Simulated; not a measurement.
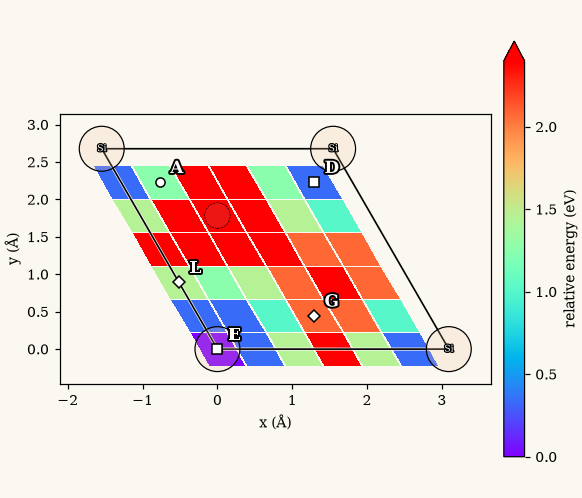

F on a SiC(001) slab cut from the P6_3mc phase, its upper half relaxed before the scan (32 atoms of substrate and one adsorbate in a 2 × 2 cell). F is moved over the surface cell; relaxed at each place: the height of the adsorbate's atoms; substrate rigid; the origin of the map has the adsorbate above Si29. Places are given modulo a cell vector. The map is drawn in real space over the plane of the surface. The scan uses a 6 × 6 grid; 10 points were computed and 26 follow by symmetry. Places are given in fractions of the 1 × 1 surface cell. All energies are given in eV relative to the lowest grid point. Energies and slopes of some neighbouring points disagree (a jump in structure or state, or too coarse a mesh). At some places the adsorbate sinks to or below the level of the top layer. The magnetic moment jumps between some neighbouring points. Theory: DFT PBE, scalar-relativistic, plane waves, PAW. Settings: cutoff 420 eV, k-mesh 6×6×1, gaussian smearing 0.05 eV, spin-polarised.

Drawn: one coloured cell a grid point, labelled circles for the atoms of the top layer and small ones for the second layer, the outline of one cell of the plane, one colour for all values above the top of the scale, lettered points.

**Is A the lowest point of the computed grid?**

No. A lies 1.25 eV above the lowest grid point, which is at the top site over a surface Si atom, (0/6, 0/6) of the cell vectors.

**Rank the lettered points by energy, lowest first.**

E (0.00 eV), D (0.34 eV), A (1.25 eV), L (1.45 eV), G (2.08 eV).

PAW datasets: the set soft_1.

A run of the calculation behind this (33 atoms in its input) took 1.7 h (wall time) on 4 threads of Arm Neoverse V1. Launch command: `dft run input.yaml --threads 4 --pin off --max-ram 12288MiB --backend cpu --events-out ev --progress --plain --runs-dir out`. The host was shared with other jobs. The program was a development build.
